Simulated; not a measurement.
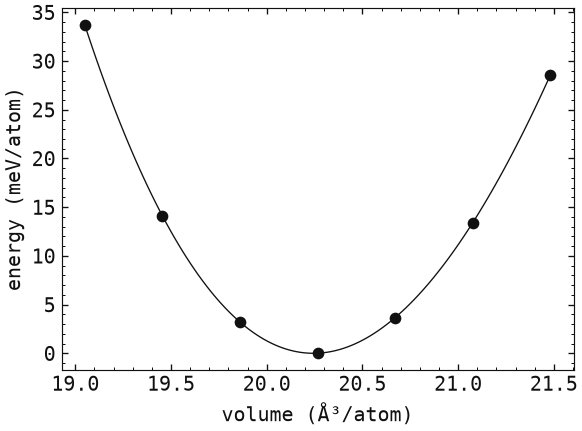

The figure shows the energy against volume.

Method: plane-wave DFT, no spin polarisation; energies at scaled volumes of the given cell, shape and fractions fixed, counted from the fit's minimum, third-order Birch-Murnaghan fit. Level: LDA.

Question: For which of these solids was it computed?
A. SnTe, Fm-3m (No. 225)
B. Ru, P6_3/mmc (No. 194)
C. PtSe₂, P-3m1 (No. 164)

Answer: C, PtSe₂: energy from 0.01 meV/atom to 33.72 meV/atom, V0 20.24 Å³/atom, B0 136 GPa. The others give: SnTe, energy from 0.25 meV/atom to 37.15 meV/atom, V0 30.25 Å³/atom, B0 50.2 GPa; Ru, energy from 0 meV/atom to 124 meV/atom, V0 13.08 Å³/atom, B0 364 GPa.

For PtSe₂, limits of the calculation: spin-orbit coupling left out, heavy elements; shape and atomic fractions are frozen while scaling, which makes layered, chain and framework solids too stiff.

For Ru, limits of the calculation: shape and atomic fractions are frozen while scaling, which makes layered, chain and framework solids too stiff.

Timing: 3 timed runs behind this (LDA equation of state; inputs of 2 to 3 atoms) took 5 to 54 s of wall time each, on 2 threads of various AMD EPYC, Arm Neoverse and Intel Xeon processors. The hosts were shared, so the times are rough. The program was a development build.
